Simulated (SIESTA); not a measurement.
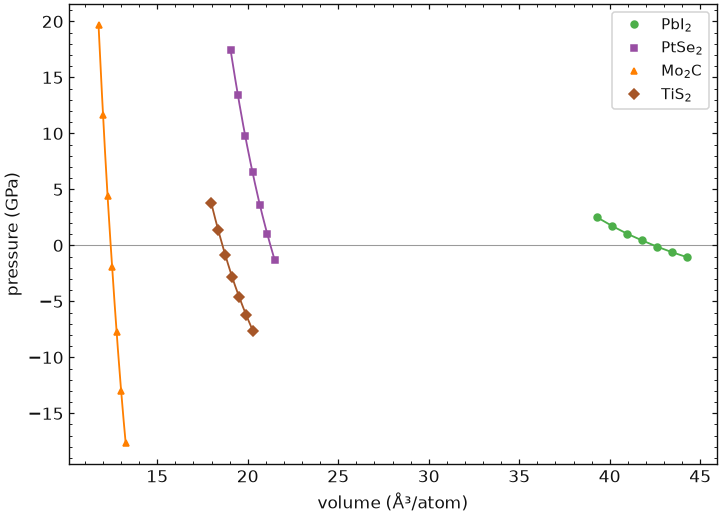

Calculation (SIESTA 5.4.2): DFT in numerical atomic orbitals with pseudopotentials, no spin polarisation; energies at scaled volumes of the given cell, shape and fractions fixed, counted from the fit's minimum, third-order Birch-Murnaghan fit. Level: PBEsol.

occupations Fermi–Dirac; smearing width 0.05 eV; potentials PseudoDojo 0.4 standard, converted to PSML, two zetas on semicore shells.

**Figure.** Pressure against volume, with one curve for each compound, for Mo₂C, PbI₂, PtSe₂ and TiS₂ (all in space group P-3m1 (No. 164)).

Settings that differ: PbI2: k mesh 7×7×4; PtSe2: k mesh 8×8×5; Mo2C: k mesh 10×10×6; TiS2: k mesh 9×9×5.

The fitted equilibrium volumes, smallest first, are Mo₂C 12.427, TiS₂ 18.602, PtSe₂ 21.251, PbI₂ 42.425 Å³/atom. The fitted bulk moduli, smallest first, are PbI₂ 27.7, TiS₂ 105.0, PtSe₂ 122.9, Mo₂C 314.1 GPa. For PbI₂, the pressure falls from 2.52 GPa at volume 39.28 Å³/atom to −1.07 GPa at 44.30 Å³/atom, and changes sign near 42.45 Å³/atom. For PtSe₂, the pressure falls from 17.47 GPa at volume 19.05 Å³/atom to −1.27 GPa at 21.48 Å³/atom, and changes sign near 21.26 Å³/atom. For Mo₂C, the pressure falls from 19.69 GPa at volume 11.76 Å³/atom to −17.67 GPa at 13.26 Å³/atom, and changes sign near 12.43 Å³/atom.

Limits of the calculation: mulliken charges of long orbitals; short basis over semicore shells (PtSe2); spin-orbit coupling left out, heavy elements (PbI2, PtSe2); the atomic fractions, and in a volume scan the shape, are frozen while scaling, which makes layered, chain and framework solids too stiff.

Timing: 4 timed runs behind this (PBEsol equation of state; inputs of 3 atoms) took 3.1 to 16 min of wall time each, on one thread of Arm Neoverse V1 or Intel Xeon Platinum 8488C (Sapphire Rapids). The hosts were shared with other jobs, which can slow a run.
